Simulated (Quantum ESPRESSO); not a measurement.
**Run report: Al2O3, single-point calculation (part 3 of 3)**

Al2O3 (R-3, 10 atoms in the cell); Kohn-Sham DFT of a periodic cell, PBEsol, GBRV 1.5 PBEsol, no spin polarisation (Quantum ESPRESSO 7.5); cutoff 612.26 eV, 8×8×8 k-mesh, cold smearing of 0.05 eV. The structure derives from a Materials Project entry.

Geometry of the input (Å; fractional positions):
```
2.3988  1.3849  4.4627
-2.3988  1.3849  4.4627
0.0000  -2.7699  4.4627
Al 0.6932  0.6932  0.6932
Al 0.3068  0.3068  0.3068
Al 0.5000  0.5000  0.5000
Al 0.0000  0.0000  0.0000
O  0.1080  0.3960  0.7204
O  0.2796  0.8920  0.6040
O  0.6040  0.2796  0.8920
O  0.3960  0.7204  0.1080
O  0.7204  0.1080  0.3960
O  0.8920  0.6040  0.2796
```

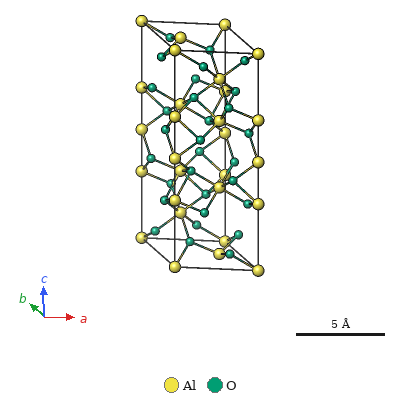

*The structure as given in the input (ball-and-stick view of the cell 3 times as large as that of the calculation, set on its symmetry axes, seen at an oblique angle). An atom can appear more than once, as a periodic image.*

What the program printed, continued
```
   -12.0110 -10.3561  -9.7649  -9.7115  -9.4392  -9.3447   0.6933   1.2192
     1.7962   2.0378   2.3975   2.6612   2.8912   3.8620   4.3939   4.5395
     4.8889   5.2045   5.5674   5.7622   5.9398   6.0842   6.6482   6.7649
    14.4415  15.7386  17.2479  17.9847  18.4895  18.7278  18.9043  19.2230
    19.5784

          k =-0.1369 1.0271 0.0490 (  3052 PWs)   bands (ev):

   -11.8232 -10.4131  -9.9531  -9.8610  -9.3918  -9.2875   0.7275   1.1909
     1.6616   2.2726   2.4314   2.9609   3.2565   3.9509   4.2930   4.4567
     4.8057   5.3161   5.4670   5.6011   5.8540   5.9909   6.4276   6.7126
    15.0837  16.0674  16.9589  17.8660  18.0776  18.3055  18.4794  19.4539
    19.4682

          k =-0.1369 0.8691 0.0981 (  3056 PWs)   bands (ev):

   -11.5217 -10.6015 -10.1423  -9.9388  -9.3774  -9.2579   0.7204   1.2151
     1.7082   2.1706   2.6689   3.0554   3.5636   3.8516   4.0974   4.6590
     4.8713   5.2164   5.5369   5.6461   5.8455   5.9612   6.2735   6.5972
    15.7966  16.2726  16.7333  17.2246  17.6775  17.9581  18.1096  19.1849
    19.4882

          k =-0.1369 0.7111 0.1471 (  3059 PWs)   bands (ev):

   -11.1691 -10.9550 -10.2215  -9.8566  -9.4155  -9.2764   0.6201   1.4151
     1.7531   2.1228   2.5490   2.9163   3.3333   3.9567   4.4716   4.7837
     4.8264   5.2840   5.4476   5.6746   5.9795   6.0713   6.2257   6.5933
    15.8853  16.2808  16.3945  16.9790  17.2320  17.8421  18.2889  19.2296
    19.3354

          k = 0.8211 0.4741-0.2942 (  3057 PWs)   bands (ev):

   -11.7148 -10.4758  -9.9978  -9.9157  -9.3983  -9.2816   0.7125   1.3355
     1.7342   2.1278   2.5997   2.9590   3.4660   3.9845   4.2850   4.4436
     4.6598   5.1938   5.4608   5.5481   5.8515   6.0100   6.4114   6.5958
    15.4449  16.1233  17.1582  17.4242  17.8467  18.3631  18.5395  18.8520
    19.5447

          k = 0.8211 0.3160-0.2452 (  3056 PWs)   bands (ev):

   -11.4928 -10.5971 -10.1400  -9.9890  -9.3603  -9.2793   0.7675   1.3648
     1.6749   2.0700   2.7259   3.0572   3.6158   3.8753   4.1580   4.5430
     4.7307   5.3404   5.3585   5.6737   5.8671   5.9251   6.3334   6.5345
    15.9875  16.2797  16.7879  17.2021  17.3416  18.0352  18.3235  19.0561
    19.2089

          k = 0.8211 0.1580-0.1962 (  3064 PWs)   bands (ev):

   -11.1851 -10.7865 -10.4147  -9.8747  -9.3595  -9.2922   0.9612   1.2360
     1.8701   1.9249   2.5117   2.8320   3.4856   3.8878   4.3561   4.7154
     4.9567   5.3252   5.3787   5.7222   5.9884   6.0481   6.2898   6.5381
    15.9964  16.2036  16.6716  16.9160  17.1882  17.5441  18.0510  19.0594
    19.2219

          k = 0.6843 0.3951-0.1962 (  3070 PWs)   bands (ev):

   -11.3616 -10.7897 -10.0468 -10.0044  -9.4054  -9.2716   0.6069   1.4480
     1.8028   2.0577   2.8088   2.9730   3.4804   3.8190   4.4120   4.6170
     4.8126   5.1708   5.3929   5.5944   5.9157   6.0451   6.2646   6.5041
    16.1793  16.2637  16.6853  16.9992  17.1251  18.2656  18.5578  18.9210
    19.4037

          k =-0.0000 0.0000 0.4414 (  3045 PWs)   bands (ev):

   -12.0326 -10.4553  -9.6122  -9.6122  -9.4485  -9.4485   0.7190   1.3733
     2.0028   2.0028   2.5388   2.5922   2.5922   3.6762   4.1797   4.7927
     4.7927   5.0188   5.6379   5.6379   6.0429   6.0429   6.7885   6.7885
    14.4412  15.4150  17.2234  18.2620  18.9762  18.9763  19.0087  19.4151
    19.5528

          k =-0.0000 1.1062 0.0981 (  3060 PWs)   bands (ev):

   -11.9208 -10.4898  -9.8021  -9.7103  -9.4002  -9.3518   0.7463   1.2602
     1.9411   2.2845   2.4611   2.6294   3.0011   3.8775   4.1382   4.4704
     4.8465   5.0957   5.4801   5.6793   5.9256   5.9860   6.6153   6.7418
    14.8966  15.5622  17.2101  18.0370  18.4493  18.8581  19.0116  19.2728
    19.5938

          k =-0.0000 0.9481 0.1471 (  3054 PWs)   bands (ev):

   -11.6887 -10.5210 -10.0479  -9.8803  -9.3705  -9.2778   0.7184   1.2549
     1.8628   2.0180   2.8526   3.0078   3.3710   3.7661   4.2353   4.4549
     4.7953   5.1567   5.5176   5.7065   5.7289   5.9300   6.3712   6.6071
    15.6199  16.0132  17.0075  17.4931  17.8163  18.4749  18.5424  19.1972
    19.5335

          k = 0.9580 0.5531-0.2452 (  3052 PWs)   bands (ev):

   -11.8932 -10.5279  -9.7724  -9.7446  -9.3977  -9.3541   0.7418   1.3341
     1.9902   2.2685   2.5308   2.5932   3.0803   3.8712   4.0058   4.5903
     4.7403   5.0460   5.4735   5.6165   5.9066   6.0045   6.6108   6.7275
    15.1034  15.4332  17.2242  18.0034  18.6626  18.8171  18.9726  19.0073
    19.6502

          k = 0.9580 0.3951-0.1962 (  3032 PWs)   bands (ev):

   -11.7459 -10.5113  -9.9339  -9.9197  -9.3389  -9.3153   0.7809   1.2317
     1.8456   2.1562   2.7132   2.9408   3.3437   3.7917   4.2190   4.4740
     4.6425   5.1717   5.5307   5.6917   5.7410   5.9315   6.3893   6.6668
    15.6175  15.7115  17.1351  17.7333  18.0037  18.4453  18.6103  19.0466
    19.5421

          k = 0.0000 0.0000-0.5885 (  3072 PWs)   bands (ev):

   -11.9539 -10.5701  -9.6198  -9.6198  -9.4438  -9.4438   0.7320   1.4556
     2.2545   2.2545   2.3985   2.3985   2.9447   3.7057   3.8395   4.7920
     4.8854   4.8854   5.4492   5.4492   6.0459   6.0459   6.7657   6.7657
    15.0207  15.0765  17.2024  18.2261  19.0083  19.1515  19.1515  19.2727
    19.5359

          k =-0.1369 0.2370-0.1471 (  3077 PWs)   bands (ev):

   -12.0969 -10.0656  -9.8939  -9.7345  -9.4289  -9.3336   0.3575   1.0683
     1.3382   1.7074   2.2378   2.9079   2.9692   4.1726   4.6298   4.7945
     5.0760   5.4646   5.5237   5.8171   6.0757   6.4309   6.6632   6.7291
    13.8671  16.3283  16.8842  17.7770  18.0379  18.1516  18.7398  19.2614
    19.7591

          k =-0.1369 0.3951-0.1962 (  3065 PWs)   bands (ev):

   -11.7936 -10.4420 -10.0142  -9.7221  -9.4257  -9.3107   0.5084   0.9245
     1.3821   1.9455   2.3614   3.1366   3.6004   4.2074   4.2418   4.7747
     4.9750   5.1928   5.5342   5.7602   6.0219   6.3066   6.5591   6.6167
    14.7047  16.4638  16.7581  17.2627  17.5736  18.0657  18.4517  18.9469
    19.5712

          k =-0.1369-0.7111 0.1471 (  3063 PWs)   bands (ev):

   -11.4169 -10.8825 -10.0858  -9.6618  -9.4241  -9.3357   0.5782   0.7702
     1.7680   2.1713   2.5831   2.8023   3.4370   4.0548   4.4863   4.7673
     4.8637   5.3096   5.6179   5.8456   5.9440   6.1370   6.5261   6.5729
    15.4824  16.1766  16.4937  16.5505  17.6040  18.0307  18.6642  18.7845
    19.3533

          k =-0.1369-0.5531 0.0981 (  3059 PWs)   bands (ev):

   -11.4874 -10.8043 -10.0968  -9.6127  -9.4288  -9.3617   0.6091   0.6665
     1.9915   2.0047   2.1939   2.9701   3.6319   4.1774   4.3787   4.6343
     5.1008   5.2935   5.5969   5.7905   5.8250   6.1504   6.6115   6.6540
    15.4950  16.0237  16.3598  16.5102  17.7961  17.9205  18.5796  19.0337
    19.3273

          k =-0.1369-0.3951 0.0490 (  3063 PWs)   bands (ev):

   -11.8622 -10.3525 -10.0401  -9.6390  -9.4257  -9.3515   0.4050   0.8376
     1.6424   1.8070   1.9377   3.2717   3.5689   4.3262   4.5150   4.6979
     5.0316   5.3361   5.4951   5.6076   5.9483   6.2340   6.7309   6.7700
    14.5492  16.3090  16.6407  17.0003  17.7659  18.1354  18.5816  19.1927
    19.5393

          k =-0.2737 0.3160-0.2452 (  3066 PWs)   bands (ev):

   -11.7512 -10.3354 -10.1365  -9.7583  -9.4901  -9.2837   0.6268   1.0825
     1.4304   2.0548   2.1821   3.2830   3.5245   4.1681   4.2028   4.7147
     4.9985   5.2264   5.4205   5.6405   6.0889   6.2566   6.4777   6.5661
    14.8301  16.5618  16.7980  17.3364  17.7439  17.8527  18.0391  19.2264
    19.8099

          k =-0.2737-0.7901 0.0981 (  3062 PWs)   bands (ev):

   -11.4055 -10.6437 -10.3577  -9.6820  -9.4907  -9.2774   0.8542   1.1657
     1.3679   2.1980   2.4149   2.8680   3.4810   4.0090   4.3766   4.7537
     4.9554   5.2727   5.4709   5.8039   6.1162   6.1872   6.3708   6.5213
    15.3410  16.4062  16.7855  16.9315  17.1305  17.6401  18.2318  18.7746
    19.4681

          k =-0.2737-0.6321 0.0490 (  3056 PWs)   bands (ev):

   -11.2088 -10.8400 -10.4377  -9.5920  -9.4847  -9.3124   0.8739   1.0324
     1.7900   2.1300   2.1741   2.6227   3.4440   4.1328   4.5410   4.8153
     4.9822   5.0936   5.6846   5.9018   5.9591   6.1516   6.5079   6.5449
    15.6362  15.9461  16.4898  16.7314  17.1423  17.5076  18.4074  18.9705
    19.2984

          k =-0.4106-0.8691 0.0490 (  3061 PWs)   bands (ev):

   -11.2901 -10.7820 -10.2542  -9.7504  -9.5645  -9.2615   0.7435   1.3621
     1.7756   2.0139   2.4894   2.8906   3.5883   3.9034   4.4105   4.6691
     4.9727   5.1696   5.2797   5.7584   6.0669   6.1169   6.3572   6.4692
    15.6325  16.2789  16.8210  17.0513  17.3347  17.7184  18.0434  18.8091
    19.4200

          k =-0.1369 0.2370-0.2942 (  3065 PWs)   bands (ev):

   -11.9749 -10.2137  -9.9327  -9.7955  -9.4244  -9.3019   0.6372   0.9854
     1.5013   1.9826   2.3479   2.9006   3.1475   4.0729   4.3919   4.7027
     5.0115   5.2935   5.4308   5.7419   6.1249   6.1951   6.5092   6.6907
    14.3760  16.2674  17.1607  17.6957  17.9931  18.2355  18.5428  19.1536
    19.6774

          k =-0.1369-0.8691 0.0490 (  3065 PWs)   bands (ev):

   -11.6604 -10.5262 -10.0665  -9.8501  -9.4026  -9.2726   0.7505   0.8849
     1.5446   2.2892   2.3392   3.2037   3.4328   4.0457   4.1590   4.6871
     5.0086   5.2374   5.5284   5.5503   6.0826   6.1772   6.3492   6.5690
    15.1357  16.6303  16.9801  17.0256  17.4686  18.0165  18.4393  18.8641
    19.5721

          k =-0.1369-0.7111 0.0000 (  3063 PWs)   bands (ev):

   -11.2987 -10.9245 -10.1434  -9.7851  -9.3879  -9.3097   0.6438   0.9323
     1.9184   2.1546   2.5581   2.7638   3.3430   4.2010   4.4303   4.7136
     4.8997   5.1879   5.5178   5.8110   5.9487   6.2308   6.3501   6.5231
    15.7545  16.2132  16.3838  16.7229  17.4535  17.9078  18.6816  18.8806
    19.1937

          k =-0.1369-0.5531-0.0490 (  3051 PWs)   bands (ev):

   -11.4893 -10.7155 -10.1618  -9.6859  -9.4012  -9.3599   0.5915   0.8686
     1.9260   2.0652   2.1092   2.8986   3.7339   4.1802   4.4738   4.7122
     4.8896   5.1867   5.5864   5.7531   5.8932   6.2351   6.5176   6.6233
    15.3885  16.0630  16.4020  16.6790  17.6992  17.9674  18.4700  19.1096
    19.4200

          k =-0.1369-0.3951-0.0981 (  3071 PWs)   bands (ev):

   -11.8469 -10.2898 -10.1009  -9.6716  -9.4487  -9.3330   0.4509   0.9507
     1.4890   1.8411   2.0591   3.2567   3.5308   4.2988   4.4932   4.7309
     4.9593   5.2792   5.4879   5.6898   5.9374   6.3216   6.6442   6.7025
    14.5499  16.3521  16.6925  17.0904  17.8994  18.0438  18.3423  19.2729
    19.8016

          k =-0.2737-0.9481 0.0000 (  3059 PWs)   bands (ev):

   -11.6064 -10.4694 -10.1522  -9.8897  -9.4416  -9.2652   0.7947   1.1361
     1.6320   2.1267   2.4288   3.1596   3.5633   4.0317   4.0982   4.6716
     4.9549   5.1635   5.3445   5.5923   6.0044   6.1803   6.2946   6.5582
    15.3250  16.5913  17.0150  17.3717  17.5530  17.6438  18.1547  18.8016
    19.6300

          k =-0.2737-0.7901-0.0490 (  3061 PWs)   bands (ev):

   -11.2658 -10.7300 -10.3996  -9.8129  -9.4175  -9.2708   1.0514   1.0758
     1.6396   2.0730   2.6218   2.7335   3.4465   3.9739   4.3591   4.7159
     4.9509   5.2985   5.4401   5.6868   6.0877   6.1435   6.2350   6.5425
    15.7002  16.3821  16.7127  17.0157  17.1634  17.4393  18.2432  18.7188
    19.3714

          k =-0.2737-0.6321-0.0981 (  3050 PWs)   bands (ev):

   -11.1673 -10.8010 -10.5048  -9.6887  -9.4057  -9.3268   0.9857   1.0561
     1.8299   2.1084   2.1956   2.5140   3.5919   3.9940   4.5142   4.8420
     4.9906   5.1092   5.6114   5.8747   5.9906   6.1434   6.4481   6.5401
    15.7349  15.9090  16.4417  16.8841  17.1125  17.5752  18.1882  19.0951
    19.2562

          k =-0.2737-0.4741-0.1471 (  3053 PWs)   bands (ev):

   -11.5128 -10.5556 -10.3490  -9.6078  -9.4572  -9.3339   0.6749   1.1633
     1.3327   2.1234   2.2627   2.8311   3.8115   3.9927   4.4391   4.7471
     4.8894   5.2503   5.6724   5.7653   5.9853   6.2288   6.5328   6.5942
    15.1844  16.0610  16.7268  16.8604  17.3292  17.9510  18.0582  19.0665
    19.5931

          k = 0.6843-0.2370 0.2942 (  3062 PWs)   bands (ev):

   -11.1603 -10.9127 -10.2541  -9.8414  -9.4851  -9.2628   0.7245   1.5165
     1.7440   2.0366   2.5733   2.8906   3.4470   3.8589   4.4402   4.7484
     4.9222   5.1673   5.4295   5.5752   6.0314   6.1067   6.2064   6.5680
    15.9620  16.2171  16.6578  16.9068  17.2760  17.9524  18.0722  18.6900
    19.4590

          k = 0.6843-0.0790 0.2452 (  3062 PWs)   bands (ev):

   -11.0796 -10.8498 -10.5340  -9.6960  -9.4696  -9.2839   0.8775   1.5384
     1.6191   1.8950   2.2364   2.8290   3.5235   3.7242   4.5229   4.9180
     5.0909   5.1629   5.4860   5.8446   5.9333   6.1047   6.3846   6.6045
    15.8286  16.0960  16.2351  16.9080  17.0818  17.5898  18.1724  18.9712
    19.3347

          k = 0.5474-0.1580 0.1962 (  3056 PWs)   bands (ev):

   -11.4164 -10.6985 -10.2240  -9.7180  -9.5171  -9.2854   0.5572   1.4191
     1.7317   1.8469   2.2570   3.1807   3.6409   3.8908   4.4338   4.6568
     5.0364   5.1853   5.5405   5.7148   5.8809   6.1265   6.3712   6.6686
    15.6234  16.0523  16.3175  16.9490  17.4814  17.7910  18.6117  19.1436
    19.3406

          k =-0.1369-1.0271-0.0490 (  3052 PWs)   bands (ev):

   -11.8234 -10.4104  -9.9507  -9.8706  -9.3719  -9.3029   0.8040   1.0586
     1.7549   2.2234   2.4995   2.8089   3.3255   4.1030   4.2753   4.2918
     4.9740   5.1149   5.4041   5.7103   5.8942   6.0408   6.4240   6.6727
    15.0349  16.0718  17.2781  17.6566  17.9786  18.4245  18.5410  18.9449
    19.7324

          k =-0.1369-0.8691-0.0981 (  3056 PWs)   bands (ev):

   -11.5224 -10.5990 -10.1307  -9.9602  -9.3412  -9.2864   0.7749   1.1680
     1.7205   2.0798   2.7418   3.0953   3.4497   3.8865   4.1803   4.5881
     4.9056   5.2659   5.4377   5.5583   5.9602   6.0196   6.2800   6.5483
    15.7074  16.4586  16.8876  17.1672  17.3006  17.9659  18.5969  18.8504
    19.3879

          k =-0.1369-0.7111-0.1471 (  3059 PWs)   bands (ev):

   -11.1725 -10.9510 -10.2117  -9.8796  -9.3688  -9.3107   0.6861   1.2667
     1.8520   2.1582   2.5349   2.7202   3.5378   3.9730   4.4880   4.6431
     4.9320   5.1610   5.4304   5.7360   5.9429   6.1640   6.3220   6.4768
    16.0516  16.1652  16.4835  16.7868  17.1878  17.9675  18.5204  18.9905
    19.1355

          k = 0.8211-0.3160 0.2452 (  3056 PWs)   bands (ev):

   -11.4932 -10.5929 -10.1588  -9.9713  -9.3693  -9.2731   0.7985   1.2476
     1.8710   1.9537   2.8576   2.9810   3.4421   3.9163   4.1868   4.6069
     4.7971   5.2673   5.4223   5.5255   5.9225   6.0047   6.2442   6.5720
    15.9023  16.2843  16.9403  17.1566  17.6115  17.7786  18.2318  18.8942
    19.4834

     the Fermi energy is    12.0192 ev

!    total energy              =    -221.35516663 Ry
     estimated scf accuracy    <          5.4E-10 Ry
     smearing contrib. (-TS)   =       0.00000000 Ry
     internal energy E=F+TS    =    -221.35516663 Ry

     The total energy is F=E-TS. E is the sum of the following terms:
     one-electron contribution =     -49.30314915 Ry
     hartree contribution      =      58.52744015 Ry
     xc contribution           =     -61.72585718 Ry
     ewald contribution        =    -168.85360046 Ry

     convergence has been achieved in  10 iterations

     Forces acting on atoms (cartesian axes, Ry/au):

     atom    1 type  1   force =     0.00000000    0.00000000    0.00061763
     atom    2 type  1   force =     0.00000000   -0.00000000   -0.00061763
     atom    3 type  1   force =    -0.00000000    0.00000000   -0.00000000
     atom    4 type  1   force =     0.00000000   -0.00000000    0.00000000
     atom    5 type  2   force =     0.00243654   -0.00190549    0.00642933
     atom    6 type  2   force =    -0.00043193   -0.00306285   -0.00642933
     atom    7 type  2   force =     0.00286847    0.00115736   -0.00642933
     atom    8 type  2   force =    -0.00286847   -0.00115736    0.00642933
     atom    9 type  2   force =     0.00043193    0.00306285    0.00642933
     atom   10 type  2   force =    -0.00243654    0.00190549   -0.00642933

     Total force =     0.017498     Total SCF correction =     0.000033

     Computing stress (Cartesian axis) and pressure

          total   stress  (Ry/bohr**3)                   (kbar)     P=       36.09
   0.00024715   0.00000000   0.00000000           36.36        0.00        0.00
  -0.00000000   0.00024715  -0.00000000           -0.00       36.36       -0.00
   0.00000000  -0.00000000   0.00024168            0.00       -0.00       35.55

=------------------------------------------------------------------------------=
   JOB DONE.
=------------------------------------------------------------------------------=
```

Key numbers

| quantity | value |
| --- | --- |
| outcome | converged |
| space group (tolerance 0.01 Å) | R-3 (148) |
| electrons treated | 48 |
| free energy | −3011.6905 eV |
| Fermi energy | 12.019 eV |
| gap on the k-point mesh | 5.96 eV |
| pressure | 3.61 GPa |
| largest force (length of the vector) | 0.183 eV/Å |
| hardware | 1 thread of Arm Neoverse V1, 24 GiB of memory available, shared host |
| wall time | 4.3 min |
| peak memory | 0.34 GiB |
